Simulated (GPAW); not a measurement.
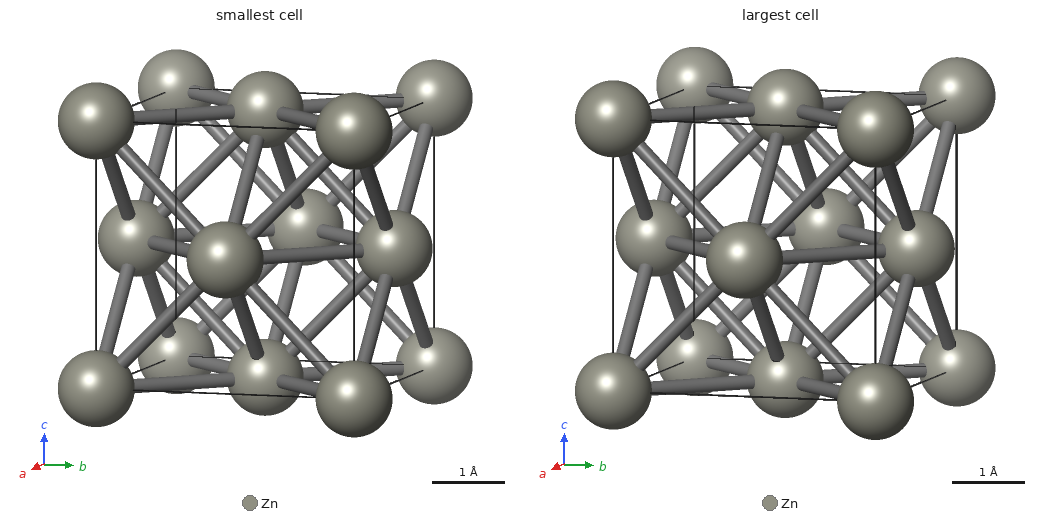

Zn, face-centred cubic (Cu type), space group Fm-3m (No. 225), relaxed (cell and atoms, zero pressure) with five choices of dispersion term on top of PBEsol; the smallest and the largest of the relaxed conventional cells are drawn to one scale (sticks follow a distance rule). The start was a structure listed in the Materials Project. This isn't the form of Zn at room conditions, which is hcp.

Alike in all runs: GPAW 26.7.0; functional PBEsol; potentials PAW data sets generated in the run's folder for this functional; cutoff 600 eV; k mesh 12 × 12 × 12 on the run's cell of 1 atom; occupations fermi-dirac, width 0.05 eV; no spin polarisation; no spin-orbit coupling. All runs are metallic.

| level | volume (Å³/atom) | a (Å) |
| --- | --- | --- |
| D3(BJ) | ? | ? |
| none | 14.08 | 3.833 |
| D3 | 13.46 | 3.776 |
| D3(BJ)-ATM | 13.54 | 3.784 |
| D4 | 13.76 | 3.804 |

Fill in the row of D3(BJ).

Answer. Volume 13.39 Å³/atom; a 3.770 Å. That is the smallest volume of all.

Order the levels by the relaxed volume, smallest first.

Answer. D3(BJ) (13.39 Å³/atom), D3 (13.46 Å³/atom), D3(BJ)-ATM (13.54 Å³/atom), D4 (13.76 Å³/atom), none (14.08 Å³/atom). Rows within a few tenths of a per cent can't be told apart.

Caveat: the grids may change between steps; the relaxed volumes lie -12 to -7 % from the starting cell; pairwise dispersion terms can overbind metals strongly.

Timing: 5 timed runs behind this took 35 to 45 s of wall time each (median 43 s), on one thread of Arm Neoverse V1. Of these: PBEsol cell relaxation, 35 s; PBEsol+D4 cell relaxation, 40 s; PBEsol+D3 cell relaxation, 43 s; PBEsol+D3(BJ) cell relaxation, 43 s. Each time covers all that its run computed. The hosts were shared with other jobs, which can slow a run.
